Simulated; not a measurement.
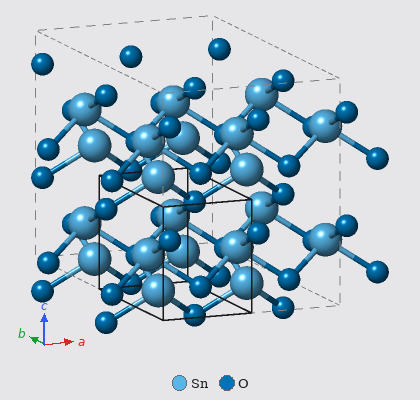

SnO, space group Pmn2_1 (No. 31), a = 3.303 Å, b = 5.758 Å, c = 4.001 Å, α = 90.00°, β = 90.00°, γ = 90.00°. Geometry: the structure of a calculation's input, shown in its standard cell. Forms under 0.4 % of the area are left out. Forms are taken in the Laue class: a face and its opposite count as one form.

Estimate the growth shape by the BFDH rule (face distance proportional to 1/d, absences counted).

Answer. The forms computed, by share of the surface:

| form | faces | d (Å) | share of area (%) |
| --- | --- | --- | --- |
| {010} | 2 | 5.758 | 38.9 |
| {011} | 4 | 3.286 | 27.5 |
| {110} | 4 | 2.865 | 19.5 |
| {101} | 4 | 2.547 | 14.0 |

Widths along a, b and c stand as 1.00 : 0.43 : 0.92.

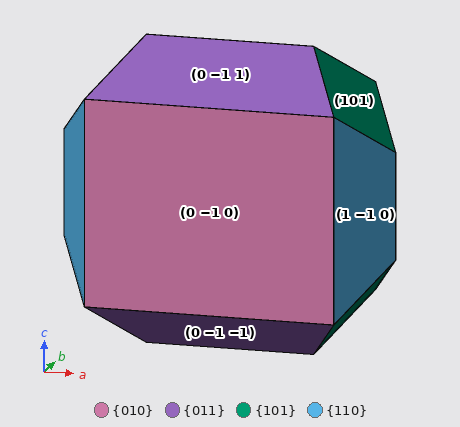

The computed shape, faces indexed. The rule is geometric and ignores bonding and growth conditions.

The run behind this (4 atoms in its input) took 56 s of wall time on 2 threads of Arm Neoverse V1, with a peak memory of 0.61 GiB. The host was shared, so the time is rough. The program was a development build.
